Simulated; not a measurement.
Cell and atoms:

```cif
data_structure
_symmetry_space_group_name_H-M 'P 1'
_symmetry_Int_Tables_number 1
_cell_length_a 3.0669
_cell_length_b 5.2771
_cell_length_c 3.8942
_cell_angle_alpha 90.000
_cell_angle_beta 90.000
_cell_angle_gamma 90.000
_cell_volume 63.03
loop_
_atom_site_label
_atom_site_type_symbol
_atom_site_fract_x
_atom_site_fract_y
_atom_site_fract_z
_atom_site_occupancy
Sn1 Sn 0.00000 0.23379 0.52617 1
Sn2 Sn 0.50000 0.76621 0.02617 1
O1 O 0.00000 0.88536 0.72383 1
O2 O 0.50000 0.11464 0.22383 1
```

> What would you see if this were drawn?

It has the composition SnO. Space group Pmn2_1 (No. 31), lattice primitive orthorhombic. Cell content 2 Sn, 2 O; Z = 2. Sn bonds to three O in a trigonal pyramidal arrangement at 1.99 to 2.03 Å. O is linked to three Sn in a trigonal pyramidal arrangement at 1.99 to 2.03 Å. The contacts within bonding distance build SnO layers parallel to (010).

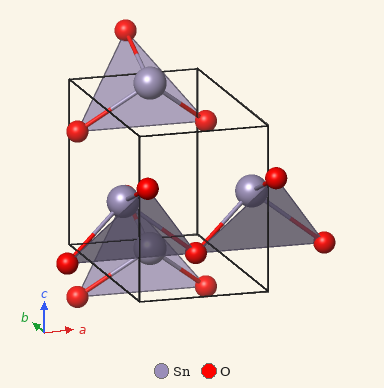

The figure gives a polyhedral picture of the atoms, viewed slightly off an axis. One conventional unit cell is outlined, and atoms on its boundary appear in each equivalent place. A few atoms beyond the faces are included. Colours: tin purple, oxygen red.

Starting structure: a structure listed in the Materials Project. The cell was then strained or its atoms displaced on purpose. A calculation with the program used it as input.

At this level of theory the cell isn't at rest (compressed, at 22 GPa and force components up to 3.1 eV/Å), so its distances can differ from those at equilibrium, the more so the softer the solid.

The PBEsol single point behind this (4 atoms in its input) took 9.8 s on one thread (processor not recorded). The program was a development build.
